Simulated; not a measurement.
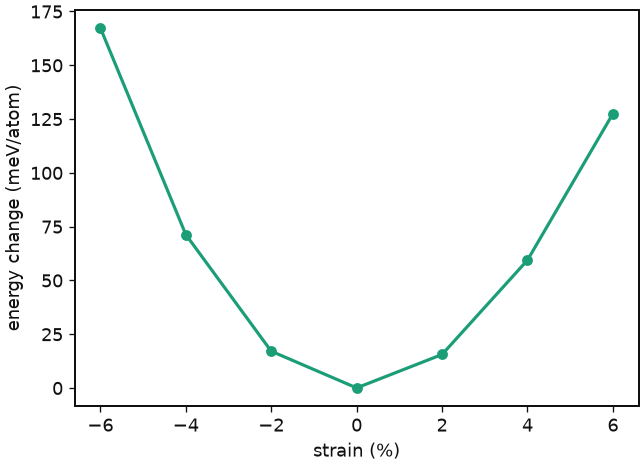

Plotted: energy change against strain for SiC, space group P6_3mc (No. 186).

Starting cell:
```
CELL_PARAMETERS angstrom
3.07530 0.00000 0.00000
-1.53765 2.66329 0.00000
0.00000 0.00000 5.04834
ATOMIC_POSITIONS crystal
Si 0.33333 0.66667 0.49960
Si 0.66667 0.33333 0.99960
C 0.33333 0.66667 0.87540
C 0.66667 0.33333 0.37540
```

Method: energy, stress and cell of a relaxed crystal along a series of strains, atoms and what the cell freedom names relaxed within the symmetry; plane waves with PAW datasets, Γ-centred k mesh; energies extrapolated to zero smearing. Level: r2SCAN, no spin polarisation.

- wave cutoff: 500 eV
- k mesh: 12×12×6
- occupations: Gaussian
- smearing width: 0.02 eV
- strain kind: biaxial in the ab plane
- cell freedom: length and tilt of c free

From this curve and the settings, what does the calculation give for the band gap, volume change and c/a at the same points?

The band gap stays open and runs from 1.720 eV at strain −6 % to 2.314 eV at 6 %, with its largest value, 2.783 eV, at 2 %. The volume change rises from −10.59 % at strain −6 % to 11.39 % at 6 %. The c/a falls from 1.7672 at strain −6 % to 1.5353 at 6 %.

```
strain (%)  band gap (eV)  volume change (%)     c/a
        -6          1.720             -10.59  1.7672
        -4          2.089              -7.14  1.7229
        -2          2.397              -3.62  1.6811
         0          2.652               0.00  1.6416
         2          2.783               3.70  1.6042
         4          2.594               7.50  1.5688
         6          2.314              11.39  1.5353
```

Wall time of the runs with 4 atoms in the input: r2SCAN single point, 6.9 s on one thread of Intel Xeon Platinum 8375C (Ice Lake); r2SCAN cell relaxation (6 runs), 49 to 64 s each on one thread of Arm Neoverse V1. Launch command: `dft run input.yaml --threads 1 --pin off --max-ram 2560MiB --backend cpu --events-out ev --progress --plain --runs-dir out`. This isn't a like-for-like benchmark. The hosts were shared, so the times are rough. The program was a development build.
